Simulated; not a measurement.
System: MoS₂, space group R3m (No. 160).

Starting cell:
```
CELL_PARAMETERS angstrom
-6.30590 0.00000 0.00000
-3.15295 -5.46107 0.00000
-3.15295 -1.82036 5.99653
ATOMIC_POSITIONS crystal
Mo 0.49998 0.49998 0.00005
Mo 0.99998 0.49998 0.00005
Mo 0.49998 0.99998 0.00005
Mo 0.99998 0.99998 0.00005
S 0.74644 0.74644 0.26068
S 0.24644 0.74644 0.26068
S 0.74644 0.24644 0.26068
S 0.24644 0.24644 0.26068
S 0.92028 0.92028 0.73917
S 0.42028 0.92028 0.73917
S 0.92028 0.42028 0.73917
S 0.42028 0.42028 0.73917
```

How it was computed, with an electronic-structure code: one atom of a crystal moved along a line, all else fixed, by plane-wave density functional theory with PAW datasets, free energies less that of the undisturbed cell, pressure positive in compression; scalar-relativistic. Level: PBE with D3(BJ), no spin polarisation.

wave cutoff 420 eV; k mesh 6×6×6; occupations Gaussian; smearing width 0.05 eV; k shift (0, 0, 0) (mesh steps); start relaxed; moved atom 1; direction (1, 0, 0) (Cartesian unit vector).

What does the calculation give for the energy change, force along the direction (sum over moved atoms), pressure and gap on the k mesh against displacement? The displacement takes the values −0.3, −0.1, 0.0, 0.2 Å.

The energy rises on both sides of the starting structure, which is therefore the lowest of these points. The energy change is 1.13 eV/cell at displacement −0.3 Å and 0.51 eV/cell at 0.2 Å; the lowest computed point is at displacement 0.0 Å (0.00 eV/cell), and no other minimum shows among the points. The force along the direction (sum over moved atoms) falls from 7.5 eV/Å at displacement −0.3 Å to −5.0 eV/Å at 0.2 Å, and changes sign near 0.0 Å. The pressure goes from 2.094 GPa at displacement −0.3 Å to 0.939 GPa at 0.2 Å, not monotonically, with a low of 0.012 GPa at 0.0 Å. The gap on the k mesh stays open and runs from 0.333 eV at displacement −0.3 Å to 0.518 eV at 0.2 Å, with its largest value, 0.789 eV, at 0.0 Å.

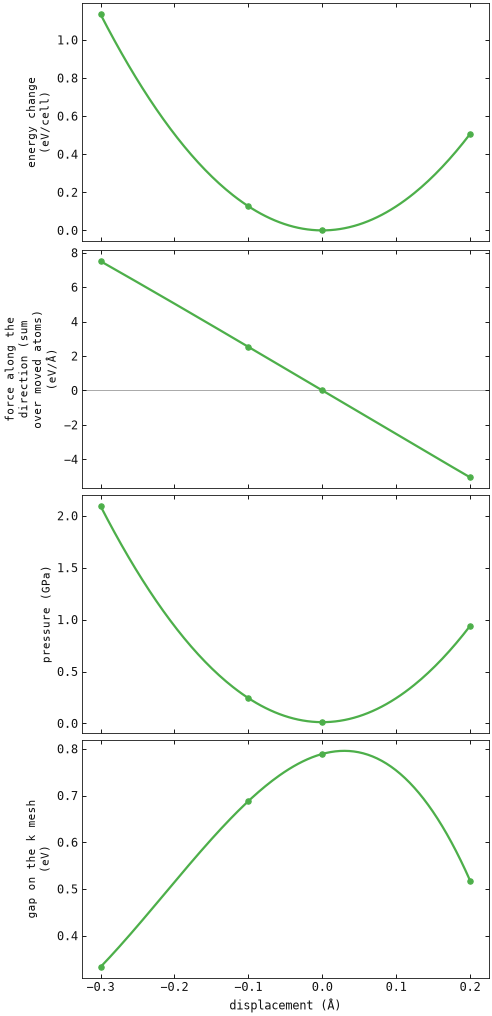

Time and hardware: 4 of the runs behind this (PBE+D3(BJ) single point; inputs of 12 atoms) took 12 to 74 s of wall time each, on one thread of Intel Xeon 6975P-C (Granite Rapids). Launch command: `dft run input.yaml --threads 1 --pin off --max-ram 2560MiB --backend cpu --events-out ev --progress --plain --runs-dir out`. The hosts were shared with other jobs. The program was a development build.
